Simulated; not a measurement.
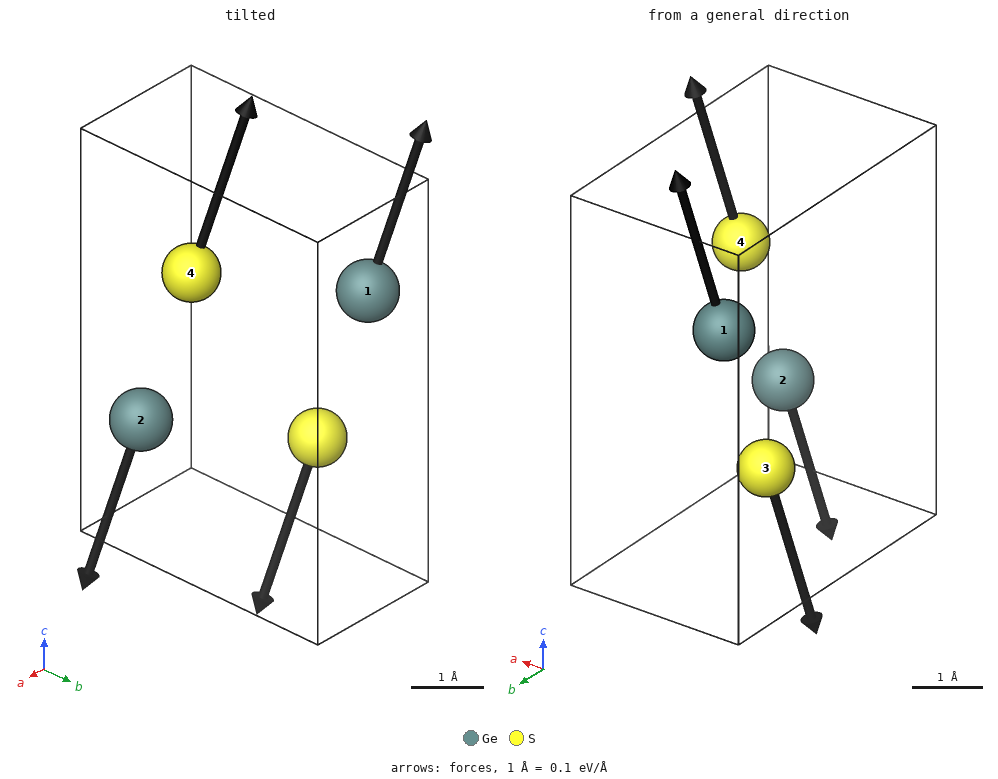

A spheres-only rendering, viewed slightly off an axis and from a general direction. Thin lines show the cell (the run's own, in a reduced setting), with boundary atoms drawn in all their periodic places. The arrows are the computed forces on the atoms.

System: GeS. Setup: DFT PBE+D3(BJ), scalar-relativistic, plane waves, PAW; plane waves up to 420 eV, k-points about 0.17 Å⁻¹ apart, Gaussian smearing of 0.02 eV, no spin polarisation.

Are the forces small enough to call this converged?

No. The atoms still feel forces of up to about 0.24 eV/Å, far above a usual threshold of 0.01 to 0.03 eV/Å.

On average, how strongly is each element pushed?

Mean magnitudes: about Ge 0.23 eV/Å, S 0.24 eV/Å.

Origin of the cell: a structure listed in the Materials Project. Earlier steps of the study may have refined or changed the cell and positions. It was the input of a calculation with the program.

Run time: the PBE+D3(BJ) single point behind this (4 atoms in its input) took 20 s (wall time) on one thread of Arm Neoverse V2, with a peak memory of 0.53 GiB. The host was shared, so the time is rough. The program was a development build.
